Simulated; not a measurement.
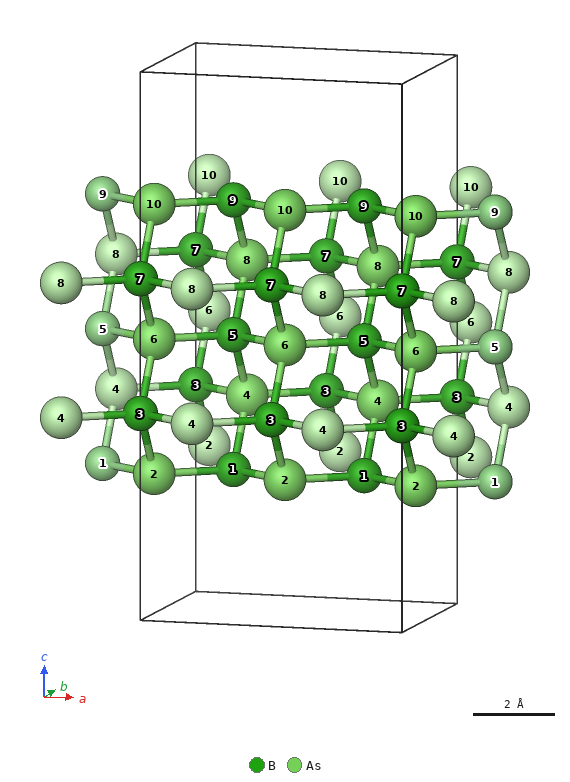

**Figure 1.** The starting structure (ball-and-stick view of the 2 × 1 repeat of the cell, with the vacuum cut short, seen slightly off an axis; neighbours outside the cell are drawn fainter; atoms are numbered from 1 in the order of the input). An atom can appear more than once, as a periodic image.

**BAs: geometry relaxation (part 1 of 3)**

BAs (slab, 10 atoms in the cell), computed with DFT r2SCAN, scalar-relativistic, plane waves, PAW, no spin polarisation.

The structure derives from an entry of the Crystallography Open Database. The input holds or restrains some coordinates. It belongs to a series of runs on one base structure; here: clean slab, lower half held. Figures and captions count atoms from 1; the log counts them from 0 in places.

The input:
```yaml
crystal:
  lattice:
    - [3.3826817416, 0.0, 0.0]
    - [0.0, 4.7838343962, 0.0]
    - [0.0, 0.0, 23.7653634832]
  atoms:
    - { symbol: B, position: [0.5, 0.5, 0.3576633703] }
    - { symbol: As, position: [0.0, 0.25, 0.3576633703] }
    - { symbol: B, position: [0.0, 0.0, 0.4288316852] }
    - { symbol: As, position: [0.5, 0.75, 0.4288316852] }
    - { symbol: B, position: [0.5, 0.5, 0.5] }
    - { symbol: As, position: [0.0, 0.25, 0.5] }
    - { symbol: B, position: [0.0, 0.0, 0.5711683148] }
    - { symbol: As, position: [0.5, 0.75, 0.5711683148] }
    - { symbol: B, position: [0.5, 0.5, 0.6423366297] }
    - { symbol: As, position: [0.0, 0.25, 0.6423366297] }
basis:
  ecutwfc: 500
kpoints:
  mp_grid: { grid: [8, 6, 1] }
hamiltonian:
  xc: r2scan
scf:
  occupations: { method: gaussian, width: 0.05 }
output:
  forces: true
  eigenvalues: true
  write_density: true
  write_potential: true
  elf: true
  volumetric_format: npy
relax:
  adjacent_minimum: "off"
  f_tol: 0.03
  max_steps: 70
  constraints: [{ sites: [0, 1, 2, 3] }]
efield:
  axis: 3
  dipole_correction: true
  ramp_width: 0.04
```

Hardware: 4 threads of Intel Xeon @ 2.50GHz (Skylake/Cascade Lake), 189 GiB of memory available, shared host.

Command:
```bash
dft run input.yaml --threads 4 --pin off --max-ram 10240MiB --backend cpu --events-out ev --progress --plain --runs-dir out
```

What the program printed:
```
Engine: dft, x86_64-unknown-linux-gnu
Pseudopotentials: kind: paw
Pseudopotential: B, paw, valence charge 3, recommended cutoff 500 eV (meta_gga), B.paw
Pseudopotential: As, paw, valence charge 15, recommended cutoff 500 eV (meta_gga), As.paw
Functional definition: r2SCAN
  parameter k0 = 0.174
  parameter k1 = 0.065
  parameter a1 = 4.9479
  exchange = r2scan_x(k0 = k0, k1 = k1, a1 = a1)
  correlation = r2scan_c
Crystal: 10 atoms, lattice volume = 384.576 Å³
Basis set: ecut = 500 eV, 9759 PW (Γ), exchange–correlation on 100×144×720 points (64 copies of the dense FFT grid, shifted against one another)
Bands: 55, of which v1, the nominal top of the filled ones, is band 45 counted from 1 (44 counted from 0)
Symmetry: 2 space group operations
k-points: 20 of 48 (time reversal used)
Non-local potential: B, projectors of the file, l = 0: 2, l = 1: 2, l = 2: 1
Non-local potential: As, projectors of the file, l = 0: 2, l = 1: 2, l = 2: 3, l = 3: 1
PAW form: soft (Blöchl's): semilocal exchange-correlation on the pseudo side does not see the compensation charge
PAW frozen core: B, regenerated for the run's functional (the file was generated under x = pbe(κ = 0.804, μ = 0.2195149727645171), c = pbe(β = 0.06672455060314922))
PAW frozen core: As, regenerated for the run's functional (the file was generated under x = pbe(κ = 0.804, μ = 0.2195149727645171), c = pbe(β = 0.06672455060314922))
PAW one-centre angular grid: B, 302 points (default); XC on 160 Gauss nodes
PAW one-centre angular grid: As, 590 points (default); XC on 160 Gauss nodes
Initial density: superposition of atomic densities (neutral atoms: chi_scale 0, normalization atom), corrected by the library's trained network
Initial wavefunctions: pseudopotential atomic-orbital guess
Functional: x = r2scan, c = r2scan; τ floored in thin density (d = 2e-4 eV/Å³)
SCF iter   1: F=—  HF=-25101.639065 eV  |F-HF|=—  |Δ(HF+E_count)|=         —  Δρ=9.73e-3  dr2=6.73e-1  dr2_τ=3.57e-1  ethr=1.77e-3  p=0.000 e·Å  D=1.70e-13 V/Å  ΔV_dip=-0.00 eV  dr2_dipole=3.87e-7  V_vac-E_F(+/−)=4.95/4.95 eV  ⟨swp⟩=6.8  Hψ=4493  notcnv=0  defer=21
efield: sawtooth ramp at fractional position 0.9800 (placed from the atoms, in the widest stretch of the axis that holds none; the zero of the levels goes with the place), width 0.0400; the density the first Hamiltonian is built on has a dipole p = 0.000 e·Å; the dipole correction subtracts the counter field D = 1.70e-13 V/Å, which shifts the + side's vacuum level by -0.00 eV against the − side's; the planar-averaged density in the ramp window peaks in size at 6.6e-6 e/Å³
preconditioner: auto → LDOS  [insulator: Δε(μ)=0.090 eV  Ē_g=10.186 eV  σ=0.050 eV  W_gap=0.80  n_scr=60 (ndim 8)  ℏωp=12.0 eV  f_vac=0.577  D(μ)=0.46/eV (n_scr^D=2)  ε∞_Penn≈2.4  β→1.0]
SCF iter   2: F=—  HF=-25101.671150 eV  |F-HF|=—  |Δ(HF+E_count)|=   3.21e-2  Δρ=4.27e-3  dr2=1.27e-1  dr2_τ=8.22e-3  ethr=7.48e-4  p=-0.000 e·Å  D=-1.67e-5 V/Å  ΔV_dip=0.00 eV  dr2_dipole=9.34e-7  V_vac-E_F(+/−)=5.21/5.21 eV  ⟨swp⟩=3.9  Hψ=2479  notcnv=0  defer=61
SCF iter   3: F=—  HF=-25101.638472 eV  |F-HF|=—  |Δ(HF+E_count)|=   3.27e-2  Δρ=2.81e-3  dr2=6.43e-2  dr2_τ=4.07e-4  ethr=1.41e-4  p=-0.000 e·Å  D=-1.04e-5 V/Å  ΔV_dip=0.00 eV  dr2_dipole=8.79e-8  V_vac-E_F(+/−)=5.17/5.17 eV  ⟨swp⟩=3.0  Hψ=2213  notcnv=0  defer=61
SCF iter   4: F=—  HF=-25101.629030 eV  |F-HF|=—  |Δ(HF+E_count)|=   9.44e-3  Δρ=1.27e-3  dr2=1.10e-2  dr2_τ=1.06e-4  ethr=7.14e-5  p=-0.000 e·Å  D=-3.59e-7 V/Å  ΔV_dip=0.00 eV  dr2_dipole=5.77e-9  V_vac-E_F(+/−)=5.25/5.25 eV  ⟨swp⟩=2.1  Hψ=1414  notcnv=0  defer=61
SCF iter   5: F=—  HF=-25101.627225 eV  |F-HF|=—  |Δ(HF+E_count)|=   1.80e-3  Δρ=3.81e-4  dr2=1.04e-3  dr2_τ=9.45e-6  ethr=1.22e-5  p=0.000 e·Å  D=3.24e-7 V/Å  ΔV_dip=-0.00 eV  dr2_dipole=5.15e-11  V_vac-E_F(+/−)=5.27/5.27 eV  ⟨swp⟩=2.0  Hψ=1497  notcnv=0  defer=61
SCF iter   6: F=—  HF=-25101.627332 eV  |F-HF|=—  |Δ(HF+E_count)|=   1.08e-4  Δρ=9.17e-5  dr2=7.54e-5  dr2_τ=8.89e-7  ethr=1.16e-6  p=0.000 e·Å  D=1.26e-6 V/Å  ΔV_dip=-0.00 eV  dr2_dipole=9.79e-10  V_vac-E_F(+/−)=5.28/5.28 eV  ⟨swp⟩=2.0  Hψ=1377  notcnv=0  defer=61
SCF iter   7: F=-25101.627343 eV  HF=-25101.627345 eV  |F-HF|=1.87e-6  |Δ(HF+E_count)|=   1.27e-5  Δρ=3.44e-5  dr2=6.61e-6  dr2_τ=7.54e-8  ethr=2.50e-8  p=0.000 e·Å  D=8.19e-7 V/Å  ΔV_dip=-0.00 eV  dr2_dipole=1.67e-10  V_vac-E_F(+/−)=5.28/5.28 eV  ⟨swp⟩=21.5  Hψ=12665  notcnv=0
SCF 1 converged in 7 iterations: F = -25101.627343 eV  dr2 = 6.61e-6
  greatest PAW one-centre occupation: 0.999 electrons in one spin orbital (limit 2), on the As atom at site 3 (counted from 0), in its partial waves of l = 2
relax step   1: F+E_penalty+E_count = -25101.62734333 eV  Δ(F+E_penalty+E_count) = +0.000e0 eV  max|allowed force component| = 2.429e0 eV/Å  Δτ_max = 0.0000 Å  (7 SCF iters, dr2 threshold 2.25e-5 eV, accepted)
Initial density: handed on by an earlier stage of this run
Initial wavefunctions: those handed on with the density
iter 1 solved again at ethr=1.74e-4 eV; its pass at ethr=3.10e-3 eV (dr2=1.56e-1 eV) is discarded
SCF iter   1: F=—  HF=-25102.277647 eV  |F-HF|=—  |Δ(HF+E_count)|=         —  Δρ=5.69e-3  dr2=1.49e-1  dr2_τ=5.65e-2  ethr=1.74e-4  p=0.000 e·Å  D=7.33e-7 V/Å  ΔV_dip=-0.00 eV  dr2_dipole=1.47e-2  V_vac-E_F(+/−)=5.20/5.20 eV  ⟨swp⟩=2.0  Hψ=3843  notcnv=0  defer=59
efield: sawtooth ramp at fractional position 0.9800 (handed on by an earlier solve), width 0.0400; the density the first Hamiltonian is built on has a dipole p = 0.000 e·Å; the dipole correction subtracts the counter field D = 7.33e-7 V/Å, which shifts the + side's vacuum level by -0.00 eV against the − side's; the planar-averaged density in the ramp window peaks in size at 5.2e-7 e/Å³
preconditioner: auto → Resta (q_TF=auto, 2.142 Å⁻¹)  ε∞=2.4  [insulator: Δε(μ)=0.200 eV  Ē_g=10.182 eV  σ=0.050 eV  W_gap=0.99  n_scr=60 (ndim 8)  ℏωp=12.0 eV  f_vac=0.577  D(μ)=0.03/eV (n_scr^D=0)  ε∞_Penn≈2.4  vacuum switching on, ρ_ref=7.5e-3 e/Å³]
SCF iter   2: F=—  HF=-25102.302355 eV  |F-HF|=—  |Δ(HF+E_count)|=   2.47e-2  Δρ=2.96e-3  dr2=2.00e-1  dr2_τ=1.42e-3  ethr=1.66e-4  p=0.053 e·Å  D=2.47e-2 V/Å  ΔV_dip=-0.59 eV  dr2_dipole=8.94e-2  V_vac-E_F(+/−)=4.80/5.39 eV  ⟨swp⟩=4.2  Hψ=1720  notcnv=0  defer=59
preconditioner: auto → LDOS  [insulator: Δε(μ)=0.119 eV  Ē_g=10.162 eV  σ=0.050 eV  W_gap=0.91  n_scr=60 (ndim 8)  ℏωp=12.0 eV  f_vac=0.577  D(μ)=0.31/eV (n_scr^D=2)  ε∞_Penn≈2.4  β→1.0]
SCF iter   3: F=—  HF=-25102.290929 eV  |F-HF|=—  |Δ(HF+E_count)|=   1.14e-2  Δρ=1.21e-3  dr2=5.68e-3  dr2_τ=1.03e-4  ethr=1.66e-4  p=0.018 e·Å  D=8.34e-3 V/Å  ΔV_dip=-0.20 eV  dr2_dipole=1.20e-3  V_vac-E_F(+/−)=5.06/5.26 eV  ⟨swp⟩=3.0  Hψ=1495  notcnv=0  defer=59
SCF iter   4: F=—  HF=-25102.293120 eV  |F-HF|=—  |Δ(HF+E_count)|=   2.19e-3  Δρ=4.04e-4  dr2=1.57e-3  dr2_τ=3.00e-5  ethr=6.31e-6  p=0.009 e·Å  D=4.47e-3 V/Å  ΔV_dip=-0.11 eV  dr2_dipole=1.34e-4  V_vac-E_F(+/−)=5.13/5.24 eV  ⟨swp⟩=2.1  Hψ=1533  notcnv=0  defer=59
SCF iter   5: F=—  HF=-25102.293247 eV  |F-HF|=—  |Δ(HF+E_count)|=   1.27e-4  Δρ=1.29e-4  dr2=1.50e-4  dr2_τ=1.88e-6  ethr=1.74e-6  p=0.010 e·Å  D=4.73e-3 V/Å  ΔV_dip=-0.11 eV  dr2_dipole=1.02e-5  V_vac-E_F(+/−)=5.12/5.24 eV  ⟨swp⟩=2.0  Hψ=1418  notcnv=0  defer=59
SCF iter   6: F=-25102.293275 eV  HF=-25102.293269 eV  |F-HF|=6.52e-6  |Δ(HF+E_count)|=   2.19e-5  Δρ=4.17e-5  dr2=1.17e-5  dr2_τ=2.71e-7  ethr=1.11e-7  p=0.009 e·Å  D=4.27e-3 V/Å  ΔV_dip=-0.10 eV  dr2_dipole=3.24e-7  V_vac-E_F(+/−)=5.13/5.23 eV  ⟨swp⟩=21.7  Hψ=11434  notcnv=0
SCF 2 converged in 6 iterations: F = -25102.293275 eV  dr2 = 1.17e-5
  Residual-converged pass: ⟨swp⟩=1.1  Hψ=1181  notcnv=0  max |occ|·‖R‖ = 6.9e-9 eV (tolerance 1.0e-8 eV)  dr2=1.17e-5  dr2_τ=2.71e-7  dr2_onsite=2.04e-7  max |Δocc| = 3.2e-12
relax step   2: F+E_penalty+E_count = -25102.29327548 eV  Δ(F+E_penalty+E_count) = -6.659e-1 eV  max|allowed force component| = 1.552e0 eV/Å  Δτ_max = 0.1948 Å  (6 SCF iters, dr2 threshold 1.00e-4 eV, accepted)
SCF iter   1: F=—  HF=-25102.499845 eV  |F-HF|=—  |Δ(HF+E_count)|=         —  Δρ=5.41e-3  dr2=8.58e-2  dr2_τ=4.47e-2  ethr=1.44e-3  p=0.009 e·Å  D=4.27e-3 V/Å  ΔV_dip=-0.10 eV  dr2_dipole=9.18e-3  V_vac-E_F(+/−)=5.12/5.22 eV  ⟨swp⟩=4.8  Hψ=2560  notcnv=0  defer=59
efield: sawtooth ramp at fractional position 0.9800 (handed on by an earlier solve), width 0.0400; the density the first Hamiltonian is built on has a dipole p = 0.009 e·Å; the dipole correction subtracts the counter field D = 4.27e-3 V/Å, which shifts the + side's vacuum level by -0.10 eV against the − side's; the planar-averaged density in the ramp window peaks in size at 5.0e-7 e/Å³
preconditioner: auto → Resta (q_TF=auto, 2.142 Å⁻¹)  ε∞=2.4  [insulator: Δε(μ)=0.263 eV  Ē_g=10.156 eV  σ=0.050 eV  W_gap=1.00  n_scr=60 (ndim 8)  ℏωp=12.0 eV  f_vac=0.578  D(μ)=0.00/eV (n_scr^D=0)  ε∞_Penn≈2.4  vacuum switching on, ρ_ref=7.5e-3 e/Å³]
SCF iter   2: F=—  HF=-25102.522326 eV  |F-HF|=—  |Δ(HF+E_count)|=   2.25e-2  Δρ=2.92e-3  dr2=7.79e-2  dr2_τ=4.96e-4  ethr=9.53e-5  p=0.051 e·Å  D=2.42e-2 V/Å  ΔV_dip=-0.58 eV  dr2_dipole=3.12e-2  V_vac-E_F(+/−)=4.77/5.34 eV  ⟨swp⟩=3.2  Hψ=1893  notcnv=0  defer=63
SCF iter   3: F=—  HF=-25102.529096 eV  |F-HF|=—  |Δ(HF+E_count)|=   6.77e-3  Δρ=2.10e-3  dr2=6.52e-2  dr2_τ=3.44e-4  ethr=8.65e-5  p=-0.005 e·Å  D=-2.59e-3 V/Å  ΔV_dip=0.06 eV  dr2_dipole=2.60e-2  V_vac-E_F(+/−)=5.22/5.16 eV  ⟨swp⟩=4.2  Hψ=1536  notcnv=0  defer=63
SCF iter   4: F=—  HF=-25102.526709 eV  |F-HF|=—  |Δ(HF+E_count)|=   2.39e-3  Δρ=1.23e-3  dr2=3.19e-3  dr2_τ=8.24e-5  ethr=7.24e-5  p=0.020 e·Å  D=9.58e-3 V/Å  ΔV_dip=-0.23 eV  dr2_dipole=5.31e-5  V_vac-E_F(+/−)=5.02/5.24 eV  ⟨swp⟩=2.8  Hψ=1439  notcnv=0  defer=56
SCF iter   5: F=—  HF=-25102.530726 eV  |F-HF|=—  |Δ(HF+E_count)|=   4.02e-3  Δρ=2.67e-4  dr2=4.21e-4  dr2_τ=8.16e-6  ethr=3.55e-6  p=0.017 e·Å  D=7.96e-3 V/Å  ΔV_dip=-0.19 eV  dr2_dipole=4.95e-6  V_vac-E_F(+/−)=5.04/5.23 eV  ⟨swp⟩=2.0  Hψ=1489  notcnv=0  defer=56
SCF iter   6: F=—  HF=-25102.530988 eV  |F-HF|=—  |Δ(HF+E_count)|=   2.62e-4  Δρ=8.74e-5  dr2=5.12e-5  dr2_τ=9.35e-7  ethr=4.68e-7  p=0.017 e·Å  D=7.98e-3 V/Å  ΔV_dip=-0.19 eV  dr2_dipole=7.07e-6  V_vac-E_F(+/−)=5.05/5.24 eV  ⟨swp⟩=2.0  Hψ=1409  notcnv=0  defer=56
SCF iter   7: F=-25102.531013 eV  HF=-25102.531009 eV  |F-HF|=3.78e-6  |Δ(HF+E_count)|=   2.15e-5  Δρ=3.27e-5  dr2=3.99e-6  dr2_τ=1.64e-7  ethr=5.69e-8  p=0.017 e·Å  D=7.79e-3 V/Å  ΔV_dip=-0.19 eV  dr2_dipole=1.02e-7  V_vac-E_F(+/−)=5.05/5.24 eV  ⟨swp⟩=22.8  Hψ=11629  notcnv=0
SCF 3 converged in 7 iterations: F = -25102.531013 eV  dr2 = 3.99e-6
relax step   3: F+E_penalty+E_count = -25102.53101326 eV  Δ(F+E_penalty+E_count) = -2.377e-1 eV  max|allowed force component| = 3.606e-1 eV/Å  Δτ_max = 0.1978 Å  (7 SCF iters, dr2 threshold 1.00e-4 eV, accepted)
```
